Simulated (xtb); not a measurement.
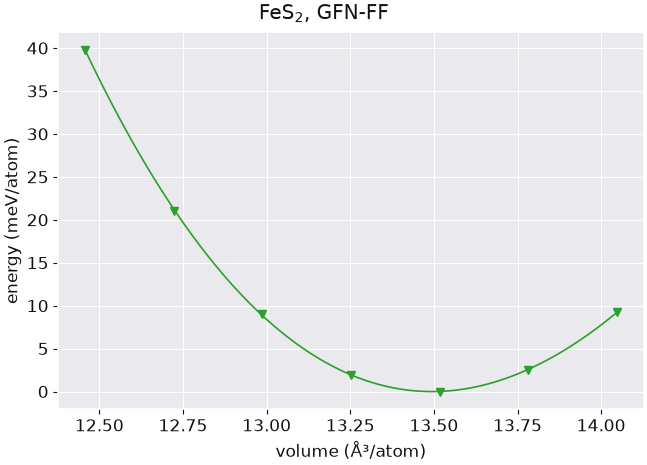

Energy against volume for FeS₂, space group Pa-3 (No. 205).

A third-order Birch–Murnaghan fit gives V0 = 13.49 Å³/atom, B0 = 140 GPa and B′ = 4.1. The energy is 39.83 meV/atom at volume 12.46 Å³/atom and 9.28 meV/atom at 14.05 Å³/atom; the lowest computed point is at volume 13.52 Å³/atom (−0.03 meV/atom).

Calculation (xtb 6.7.1): interatomic potential or force field; energies at scaled volumes of the given cell, shape and fractions fixed, counted from the fit's minimum, third-order Birch-Murnaghan fit.

- method: GFN-FF
- potentials: GFN FF

Cell as given: a = 5.418 Å, b = 5.418 Å, c = 5.418 Å, α = 90.00°, β = 90.00°, γ = 90.00°; 12 atoms.

Keep in mind: periodic GFN-FF energy per atom depends on the supercell; the atomic fractions, and in a volume scan the shape, are frozen while scaling, which makes layered, chain and framework solids too stiff.

The xtb run behind this took 0.53 s (wall time) on one thread of Arm Neoverse V1. The command was `xtb POSCAR --gfnff --grad`. The host was shared with other jobs, which can slow a run.
